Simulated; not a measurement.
# ZnO (zincite) (P6_3mc): reference runs

How does ZnO (zincite) come out in PBEsol? The cell is run as given.

Program: an electronic-structure code. These are calculated values, not measurements. Logs are shortened: lines on timing, memory, paths and dates and some standing lists are left out, and cuts for length are marked.

**Measured values to compare with.**

“Electronic structure of alkaline earth and post-transition metal oxides”, 2009, arxiv:0908.1581 quotes, for a bulk crystal of ZnO: band gap 3.37 eV.

The results are compared with them further down.

## Step 1: Starting point

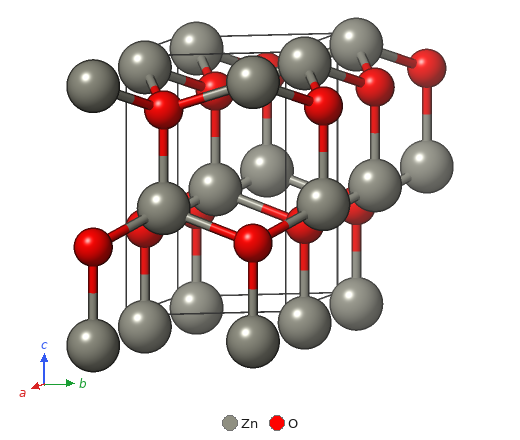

The structure, seen slightly off an axis (zinc grey, oxygen red).

## Step 2: Single point, PBEsol

File input.yaml:

```yaml
crystal:
  lattice:
    - [3.249308, 0.0, 0.0]
    - [-1.624654, 2.8139832727, 0.0]
    - [0.0, 0.0, 5.205709]
  atoms:
    - { symbol: Zn, position: [0.6666666667, 0.3333333333, 0.0] }
    - { symbol: Zn, position: [0.3333333333, 0.6666666667, 0.5] }
    - { symbol: O, position: [0.3333333333, 0.6666666667, 0.87901] }
    - { symbol: O, position: [0.6666666667, 0.3333333333, 0.37901] }
kpoints:
  mp_grid: { grid: [9, 9, 5] }
scf:
  occupations: { method: fermi_dirac, width: 0.05 }
hamiltonian:
  xc: pbesol
  pseudopotentials: { kind: all_electron, lapw: { basis_error: 0.001 } }
output:
  forces: true
  stress: true
  eigenvalues: true
  populations: true
```

Potentials or basis: all-electron LAPW, scalar-relativistic.

On the command line:

```
dft run input.yaml --threads 2 --pin off --max-ram 8192MiB --backend cpu --events-out ev --progress --plain --runs-dir out
```

Output:

```text
Warning: RAYON_NUM_THREADS=2 ignored (pool sized by the plan → 2); use --threads N
Zn: projections on atomic orbitals take those of the free atom 1s2 2s2 2p6 3s2 3p6 3d10 4s2, of charge +0.00 (hamiltonian.pseudopotentials.projection_atoms)
O: projections on atomic orbitals take those of the free atom 1s2 2s2 2p4, of charge +0.00 (hamiltonian.pseudopotentials.projection_atoms)
LAPW: plane waves up to 10.613 Å⁻¹, error target 1.0e-3 eV per atom; small_component_spin mean_spin; O in spheres of 0.886 Å, 8 of its electrons in bands, Dirac shells []; Zn in spheres of 1.087 Å, 20 of its electrons in bands, Dirac shells [] (how accurate: hamiltonian.pseudopotentials.lapw.basis_error, Limitations)
Engine: dft, x86_64-unknown-linux-gnu
Pseudopotentials: kind: all_electron
Pseudopotential: Zn, LAPW, valence charge 20, lapw/all_electron/scalar/gaussian/Zn, Koelling and Harmon's equation, gaussian nucleus
Pseudopotential: O, LAPW, valence charge 8, lapw/all_electron/scalar/gaussian/O, Koelling and Harmon's equation, gaussian nucleus
Functional definition: PBEsol
  exchange = pbesol_x
  correlation = pbesol_c
Crystal: 4 atoms, lattice volume = 47.598 Å³
Basis set: ecut = 429.14095775745255 eV, 977 PW (Γ), exchange–correlation at level 2
Bands: 34, of which v1, the nominal top of the filled ones, is band 28 counted from 1 (27 counted from 0)
Symmetry: 12 space group operations
Space group: P63mc (ITA 186), of the structure as read, at distance tolerance 3.6e-5 Å
k-points: 36 of 405 (time reversal used)
Non-local potential: Zn, projectors of the file, none
Non-local potential: O, projectors of the file, none
Initial density: superposition of atomic densities (chi_scale 0.1, normalization cell, long waves kept (reshape's long-wave potential 0.00 eV rms))
Initial wavefunctions: plane waves of lowest kinetic energy (no species holds an atomic orbital)
Functional: x = pbesol(κ = 0.804, μ = 0.12345679012345678), c = pbesol(β = 0.046)
iter 1 solved again at ethr=1.19e-2 eV; its pass at ethr=1.00e-1 eV (dr2=6.66e0 eV) is discarded
SCF iter   1: F=—  HF=-101757.122038 eV  |F-HF|=—  |Δ(HF+E_count)|=         —  Δρ=1.07e-1  dr2=6.67e0  ethr=1.19e-2  ⟨swp⟩=2.0  Hψ=7714  notcnv=0
preconditioner: auto → Resta (q_TF=auto, 2.803 Å⁻¹)  ε∞=6.3  [insulator: Δε(μ)=1.500 eV  Ē_g=13.978 eV  σ=0.050 eV  W_gap=1.00  n_scr=22 (ndim 8)  ℏωp=32.3 eV  f_vac=0.041  D(μ)=0.00/eV (n_scr^D=0)  ε∞_Penn≈6.3]
iter 2 solved again at ethr=2.84e-4 eV; its pass at ethr=1.19e-2 eV (dr2=1.59e-1 eV) is discarded
SCF iter   2: F=—  HF=-101754.424639 eV  |F-HF|=—  |Δ(HF+E_count)|=    2.70e0  Δρ=2.23e-2  dr2=1.58e-1  ethr=2.84e-4  ⟨swp⟩=2.0  Hψ=6472  notcnv=0
SCF iter   3: F=—  HF=-101754.270882 eV  |F-HF|=—  |Δ(HF+E_count)|=   1.54e-1  Δρ=2.53e-2  dr2=4.21e-1  ethr=2.83e-4  ⟨swp⟩=3.0  Hψ=3858  notcnv=0
SCF iter   4: F=—  HF=-101754.286453 eV  |F-HF|=—  |Δ(HF+E_count)|=         —  Δρ=7.92e-3  dr2=3.91e-2  ethr=2.83e-4  ⟨swp⟩=2.7  Hψ=3771  notcnv=0
the basis was enlarged: its passes take 371.3 KiB over the memory plan, 2 of 2 planned eigensolver slots
SCF iter   5: F=—  HF=-101754.183066 eV  |F-HF|=—  |Δ(HF+E_count)|=   1.03e-1  Δρ=3.33e-3  dr2=3.01e-3  ethr=6.98e-5  ⟨swp⟩=2.9  Hψ=3778  notcnv=0
SCF iter   6: F=—  HF=-101754.183038 eV  |F-HF|=—  |Δ(HF+E_count)|=   2.80e-5  Δρ=1.10e-3  dr2=8.65e-4  ethr=5.37e-6  ⟨swp⟩=3.0  Hψ=3697  notcnv=0
SCF iter   7: F=—  HF=-101754.183120 eV  |F-HF|=—  |Δ(HF+E_count)|=   8.21e-5  Δρ=3.11e-4  dr2=6.79e-5  ethr=1.54e-6  ⟨swp⟩=2.0  Hψ=3495  notcnv=0
SCF iter   8: F=—  HF=-101754.183164 eV  |F-HF|=—  |Δ(HF+E_count)|=   4.41e-5  Δρ=4.16e-5  dr2=1.09e-6  ethr=1.21e-7  ⟨swp⟩=3.0  Hψ=3792  notcnv=0
SCF iter   9: F=-101754.183165 eV  HF=-101754.183165 eV  |F-HF|=4.47e-9  |Δ(HF+E_count)|=   4.66e-7  Δρ=8.12e-6  dr2=3.97e-8  ethr=1.95e-9  ⟨swp⟩=3.0  Hψ=3597  notcnv=0
SCF 1 converged in 9 iterations: F = -101754.183165 eV  dr2 = 3.97e-8
SCF converged after 9 iterations
Free energy (F): -101754.183165 eV
Harris-Foulkes:  -101754.183165 eV  (|F-HF|=4.47e-9)
Internal energy: -101754.183157 eV  (E = F + TS)
E sigma→0 (E₀):  -101754.183161 eV
Entropy (-TS):   -0.000008 eV (-0.002 meV/atom)
Fermi energy:    9.304416 eV
--- Per-component energies (eV) ---
  E_band       = -3130.187084
  E_kinetic    = 103530.623289
  E_xc         = -4276.042186
  E_electrostatic = -201008.764261  (all electrons and nuclei)
  E_smearing   = -0.000008  (= −TS)
  E_closure    = 0.000000  (closes the sum)
  E_atoms      = -101734.703437  (free atoms, spherical and without spin; not in F)
  Σ components = -101754.183165   (vs F -101754.183165, Δ=0.00e0)
  Basis errors (estimates in eV, not in F): energy 4.3e-4 per atom: plane waves 4.0e-4 (2.4e-4 summed), levels above the bands 4.5e-99, relativity 7.8e-8, radial functions 3.3e-5, core shells 1.2e-9; eigenvalues (radial functions only) 3.5e-6; not estimated: angular momenta, meshes, grids; target (lapw.basis_error) 1.0e-3; muffin-tin radii O 0.886 Å, Zn 1.087 Å
--- Forces (eV/Å), atoms counted from 1 ---
  atom   1  Zn     0.00000000    -0.00000000    -0.06160431
  atom   2  Zn     0.00000000     0.00000000    -0.06160431
  atom   3  O     -0.00000000     0.00000000     0.06160107
  atom   4  O     -0.00000000    -0.00000000     0.06160107
  max |Σ_I F_I| component: 6.47e-6 eV/Å
--- Stress (GPa, compression-positive) ---
       -2.069618       0.000000       0.000000
        0.000000      -2.069618      -0.000000
        0.000000      -0.000000      -0.422614
  P = ⅓ Tr σ = -1.5206 GPa (-15.206 kbar)
--- Band table (eV; the first three rows and the last of 36) ---
  k-point 0: bands = ["-494.2312", "-494.2312", "-114.1829", "-114.1827", "-68.5369", "-68.5336", "-68.5318", "-68.5318", "-68.5312", "-68.5312", "-9.0995", "-8.3474", "3.1860", "3.1860", "3.2249", "3.2350", "3.3821", "3.3821", "4.3597", "4.3597", "4.5767", "4.5767", "4.8465", "8.0917", "8.0917", "8.8338", "8.9065", "8.9065", "9.6222", "14.0421", "17.0649", "21.6641", "21.6641", "22.9132"]
  k-point 1: bands = ["-494.2312", "-494.2312", "-114.1829", "-114.1827", "-68.5366", "-68.5339", "-68.5317", "-68.5317", "-68.5312", "-68.5312", "-9.0313", "-8.4230", "3.0826", "3.1497", "3.1958", "3.1958", "3.3534", "3.3534", "4.3882", "4.3882", "4.5648", "4.5648", "5.2798", "8.1016", "8.1710", "8.1710", "8.8305", "8.8305", "10.4806", "13.7149", "17.3606", "21.6453", "21.6705", "21.6705"]
  k-point 2: bands = ["-494.2312", "-494.2312", "-114.1828", "-114.1828", "-68.5357", "-68.5347", "-68.5316", "-68.5316", "-68.5314", "-68.5314", "-8.8493", "-8.6170", "2.9478", "3.0031", "3.2299", "3.2299", "3.2895", "3.2895", "4.4555", "4.4555", "4.5236", "4.5236", "6.1705", "7.1446", "8.3775", "8.3775", "8.6296", "8.6296", "11.7034", "12.8581", "18.2445", "19.7277", "21.7935", "21.7935"]
  k-point 35: bands = ["-494.2312", "-494.2312", "-114.1827", "-114.1827", "-68.5354", "-68.5354", "-68.5330", "-68.5328", "-68.5328", "-68.5327", "-8.2172", "-8.2172", "3.1687", "3.1687", "3.2959", "3.4962", "3.9464", "3.9464", "4.3487", "4.3869", "4.8642", "4.8642", "5.2076", "5.2076", "5.8964", "6.4994", "7.6100", "7.6100", "16.7057", "16.7793", "16.7793", "16.8377", "17.8479", "17.8479"]
--- Löwdin populations: 4 sites ---
  site symbol       q [e]
     0     Zn     28.5896
     1     Zn     28.5896
     2      O      9.2160
     3      O      9.2160
  spilling = 0.005116 (of n_electrons = 76.000000)
```

Wall time 22 s (2 threads of AMD EPYC 7R13 (Zen 3), shared host); peak memory 0.47 GiB.

Results:

- Free energy: -101754.1832 eV
- Pressure: -1.5 GPa
- Largest force: 0.062 eV/Å
- Band gap on the k mesh: 0.72 eV, direct
- Loewdin charges: Zn +1.41; O -1.22 e

Forces in eV/Å, atoms in the order of the input:
```
Zn   0.000  0.000 -0.062
Zn   0.000  0.000 -0.062
O    0.000  0.000  0.062
O    0.000  0.000  0.062
```

Caveat: the atomic charges don't sum to the cell's charge.

## Step 3: Equation of state, PBEsol

Potentials or basis: all-electron LAPW, scalar-relativistic.

No new run: the results of the series are fitted here.

What came out:

```
Equilibrium volume                        : 11.77 Å³/atom
Bulk modulus at fixed shape and positions : 145 GPa
Pressure derivative of the bulk modulus   : 4.5
```

Energy against volume, from the lowest point:
```tsv
volume (Å³/atom)	energy (meV/atom)
11.186	14.08
11.424	4.47
11.662	0.00
11.900	0.13
12.138	4.37
12.376	12.31
12.614	23.55
```

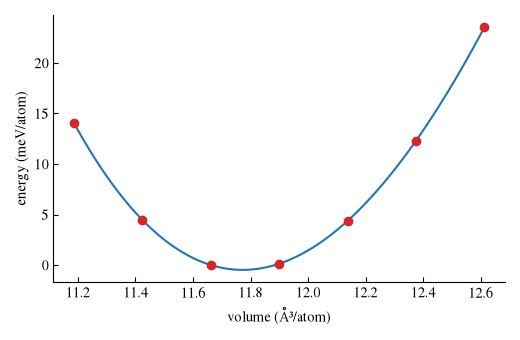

E(V) and its fit.

Caveat: the cell was scaled at fixed shape and fractional positions, which overstates the stiffness of a crystal with free parameters, most of all of layers and chains.

## Step 4: How close it comes

Step 2. Measured gap of ZnO: 3.37 eV (quoted in “Electronic structure of alkaline earth and post-transition metal oxides”, 2009, arxiv:0908.1581). This calculation gives 0.72 eV (-2.65 eV). So large a miss can be the level of theory's own, or it may mean another phase, state or a wrong row. The value is that of PBEsol, without temperature or zero-point motion. Semilocal functionals fall short of measured gaps as a rule.
